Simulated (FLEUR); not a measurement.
# TmSb: 5 runs along one coordinate

System: TmSb (2 atoms in the cell).
Method: Kohn-Sham DFT of a periodic cell, AM05, all-electron, spin-polarised (FLEUR MaX-R8.1 (later development tree)).

The 5 runs differ only in the geometry, by an even scaling of the cell at fixed fractional positions. The structure derives from an entry of the Crystallography Open Database.

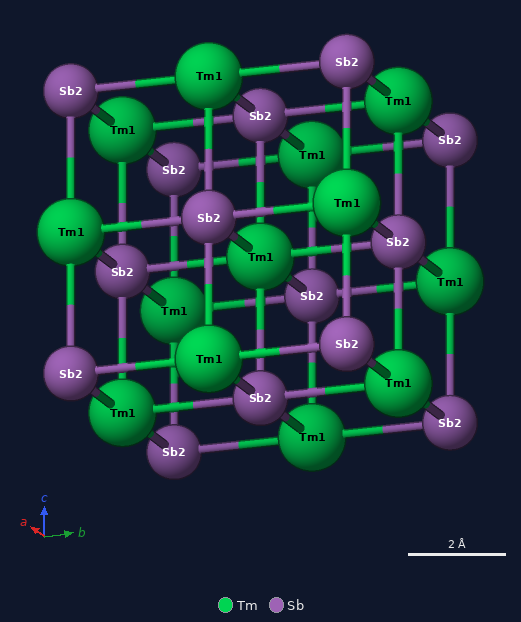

Figure 1. The structure of run 3 (ball-and-stick view of the cell 4 times as large as that of the calculation, set on its symmetry axes, seen at an oblique angle; atoms are numbered from 1 in the order of the input).

### Input of run 3
```
<?xml version="1.0" encoding="UTF-8" standalone="no"?>
<fleurInput fleurInputVersion="0.39">
   <comment>
      TmSb                                                                                                
   </comment>
   <calculationSetup>
      <cutoffs Kmax="4.1" Gmax="12.7" GmaxXC="12.7" numbands="0"/>
      <scfLoop itmax="60" minDistance="0.00001" maxIterBroyd="15" imix="Anderson" alpha="0.05" precondParam="0.0" spinf="2.0" sdNocoIR="T"/>
      <coreElectrons ctail="T" frcor="F" kcrel="0" coretail_lmax="0"/>
      <xcFunctional name="LibXC" relativisticCorrections="F">
         <LibXCName exchange="gga_x_am05" correlation="gga_c_am05"/>
      </xcFunctional>
      <magnetism jspins="2"/>
      <soc l_soc="F" theta="0.0" phi="0.0" spav="F"/>
      <expertModes spex="0" secvar="F"/>
      <geometryOptimization l_f="F" forcealpha="1.0" forcemix="BFGS" epsdisp="0.00001" epsforce="0.00001"/>
      <ldaU l_linMix="F" mixParam="0.05" spinf="1.0"/>
   </calculationSetup>
   <cell>
      <bzIntegration valenceElectrons="44.0" mode="hist" fermiSmearingEnergy="0.00183747">
         <kPointListSelection listName="default-1"/>
         <!-- k-points included here -->
         <xi:include xmlns:xi="http://www.w3.org/2001/XInclude" href="kpts.xml"> </xi:include>
      </bzIntegration>
      <!-- symmetry operations included here -->
      <xi:include xmlns:xi="http://www.w3.org/2001/XInclude" href="sym.xml"> </xi:include>
      <bulkLattice scale="1.0000000000">
         <bravaisMatrix>
            <row-1>    0.0000000000000000     5.7687669405664197     5.7687669405664197</row-1>
            <row-2>    5.7687669405664197     0.0000000000000000     5.7687669405664197</row-2>
            <row-3>    5.7687669405664197     5.7687669405664197     0.0000000000000000</row-3>
         </bravaisMatrix>
      </bulkLattice>
   </cell>
   <atomSpecies>
      <species name="Thulium (T2.001" element="Tm" atomicNumber="69">
         <mtSphere radius="2.66" gridPoints="879" logIncrement="0.015"/>
         <atomicCutoffs lmax="11" lnonsphr="8"/>
         <electronConfig flipSpins="F">
            <coreConfig>(1s1/2) (2s1/2) (2p1/2) (2p3/2) (3s1/2) (3p1/2) (3p3/2) (4s1/2) (3d3/2) (3d5/2) (4p1/2) (4p3/2) (4d3/2) (4d5/2)</coreConfig>
            <valenceConfig>(5s1/2) (5p1/2) (5p3/2) (6s1/2) (4f5/2) (4f7/2)</valenceConfig>
            <stateOccupation state="(4f5/2)" spinUp="3.0" spinDown="2.5714285714286"/>
            <stateOccupation state="(4f7/2)" spinUp="4.0" spinDown="3.4285714285714"/>
         </electronConfig>
         <energyParameters s="6" p="5" d="5" f="4"/>
         <lo type="SCLO" l="0" n="5" eDeriv="0"/>
         <lo type="HELO" l="1" n="6" eDeriv="0"/>
         <lo type="HELO" l="1" n="6" eDeriv="1"/>
         <lo type="SCLO" l="2" n="5" eDeriv="2"/>
         <lo type="SCLO" l="3" n="4" eDeriv="2"/>
      </species>
      <species name="Antimony (Sb)" element="Sb" atomicNumber="51">
         <mtSphere radius="2.45" gridPoints="837" logIncrement="0.015"/>
         <atomicCutoffs lmax="10" lnonsphr="8"/>
         <electronConfig flipSpins="F">
            <coreConfig>(1s1/2) (2s1/2) (2p1/2) (2p3/2) (3s1/2) (3p1/2) (3p3/2) (4s1/2) (3d3/2) (3d5/2)</coreConfig>
            <valenceConfig>(4p1/2) (4p3/2) (5s1/2) (4d3/2) (4d5/2) (5p1/2) (5p3/2)</valenceConfig>
            <stateOccupation state="(5p1/2)" spinUp="0.500000" spinDown="0.500000"/>
            <stateOccupation state="(5p3/2)" spinUp="1.000000" spinDown="1.000000"/>
         </electronConfig>
         <energyParameters s="5" p="5" d="5" f="4"/>
         <lo type="SCLO" l="1" n="4" eDeriv="0"/>
         <lo type="SCLO" l="1" n="4" eDeriv="1"/>
         <lo type="SCLO" l="2" n="4" eDeriv="0"/>
         <lo type="SCLO" l="2" n="4" eDeriv="1"/>
         <lo type="SCLO" l="0" n="5" eDeriv="2"/>
         <lo type="SCLO" l="3" n="4" eDeriv="2"/>
      </species>
   </atomSpecies>
   <atomGroups>
      <atomGroup species="Thulium (T2.001">
         <relPos label="                   1">1.000/2.000 1.000/2.000 1.000/2.000</relPos>
         <force calculate="T" relaxXYZ="TTT"/>
      </atomGroup>
      <atomGroup species="Antimony (Sb)">
         <relPos label="                   2">.0000000000 .0000000000 .0000000000</relPos>
         <force calculate="T" relaxXYZ="TTT"/>
      </atomGroup>
   </atomGroups>
   <output dos="F" band="F" slice="F">
      <checks vchk="F" cdinf="F"/>
      <bandDOS minEnergy="-.5*Htr" maxEnergy="0.5*Htr" sigma="0.015" storeEVData="T"/>
      <vacuumDOS vacdos="F" integ="F" star="F" nstars="0" locx1="0.0" locy1="0.0" locx2="0.0" locy2="0.0" nstm="0" tworkf="0.0"/>
      <unfoldingBand unfoldBand="F" supercellX="1" supercellY="1" supercellZ="1"/>
      <plotting iplot="0" polar="F">
         <plot TwoD="T" vec1="  1.0  0.0  0.0" vec2="  0.0  1.0  0.0" vec3="  0.0  0.0  1.0" zero="  0.0  0.0  0.0" file="plot"/>
      </plotting>
      <chargeDensitySlicing numkpt="0" minEigenval="0.0" maxEigenval="0.0" nnne="0" pallst="F"/>
      <specialOutput eonly="F"/>
      <moessbauerParams electricFieldGradient="T" isomerShift="T" coreHyperfine="T" valenceHyperfine="T"/>
      <magneticCircularDichroism mcd="F" energyLo="-10.0" energyUp="0.0"/>
   </output>
  <!-- We include the file relax.xml here to enable relaxations (see documentation) -->
  <xi:include xmlns:xi="http://www.w3.org/2001/XInclude" href="relax.xml"> <xi:fallback/> </xi:include>
</fleurInput>
```

Command:
```bash
inpgen -f crystal.txt -profile fastHighL; fleur_MPI
```

Lattice vectors (Å) and fractional positions of run 3:
```
   0.000000    3.052700    3.052700
   3.052700    0.000000    3.052700
   3.052700    3.052700    0.000000
Tm  0.500000  0.500000  0.500000
Sb  0.000000  0.000000  0.000000
```

Run 4 has the same physical settings and fractional positions; its lattice vectors (Å) are:
```
   0.000000    3.092872    3.092872
   3.092872    0.000000    3.092872
   3.092872    3.092872    0.000000
```

### Results, with one run withheld

| run | volume per atom (Å³) | free energy per atom, from the lowest run given (meV) |
| --- | --- | --- |
| 1 | 26.741 | 26.24 |
| 2 | 27.310 | 13.29 |
| 3 | 28.448 | 0.00 |
| 4 | 29.586 | ? |
| 5 | 30.155 | 4.81 |

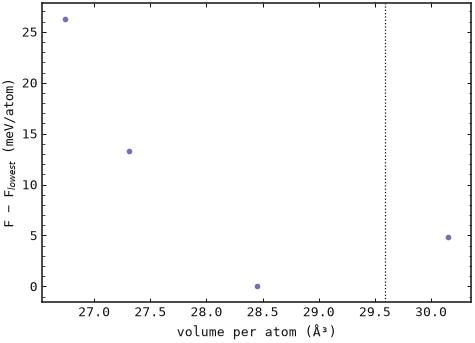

Figure 2. Free energy per atom of the runs given; the dotted line marks run 4.

Estimate the energy of run 4 from the others.

A quadratic polynomial in V^(−2/3) (the Birch–Murnaghan form), fitted to the 4 runs given, misses them by at most 0.09 meV per atom. With x = V^(−2/3) − 0.10816 Å⁻², it reads F = 2.3506 + 3517.7 x + 8.1323e+05 x² (meV per atom). At run 4 it gives 0.28 meV per atom, and the run itself gives 0.58. The fit has its minimum at 28.977 Å³ per atom, where V d²F/dV² gives 44.9 GPa: the bulk modulus at this level, since symmetry fixes the shape and the positions.

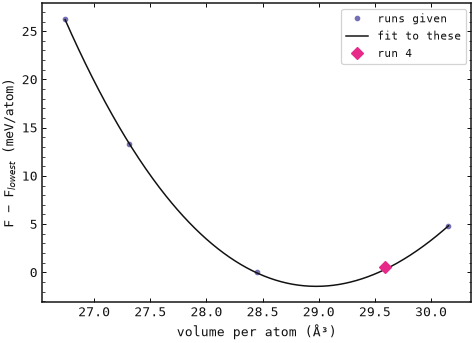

Figure 3. The fit and the withheld run.

### End of the output (run 4)
```
[...]

 Iteration:    33   Distance:       0.00729816 me/bohr^3

 Iteration:    34   Distance:       0.00527960 me/bohr^3

 Iteration:    35   Distance:       0.01621827 me/bohr^3

 Iteration:    36   Distance:       0.00318389 me/bohr^3

 Iteration:    37   Distance:       0.00383552 me/bohr^3

 Iteration:    38   Distance:       0.00260801 me/bohr^3

 Iteration:    39   Distance:       0.00050404 me/bohr^3

 Iteration:    40   Distance:       0.00058435 me/bohr^3

 Iteration:    41   Distance:       0.00010975 me/bohr^3

 Iteration:    42   Distance:       0.00006684 me/bohr^3

 Iteration:    43   Distance:       0.00003105 me/bohr^3

 Iteration:    44   Distance:       0.00002505 me/bohr^3

 Iteration:    45   Distance:       0.00002459 me/bohr^3

 Iteration:    46   Distance:       0.00002407 me/bohr^3

 Iteration:    47   Distance:       0.00000805 me/bohr^3

 ********************************************************************
 Run finished successfully
 Stop message:
   all done
 ********************************************************************
```

Cost: 5 timed runs behind this (AM05 equation of state; inputs of 2 atoms) took 4.6 to 5.3 min of wall time each (median 4.9 min), on one thread of Arm Neoverse V1. The hosts were shared, so the times are rough.
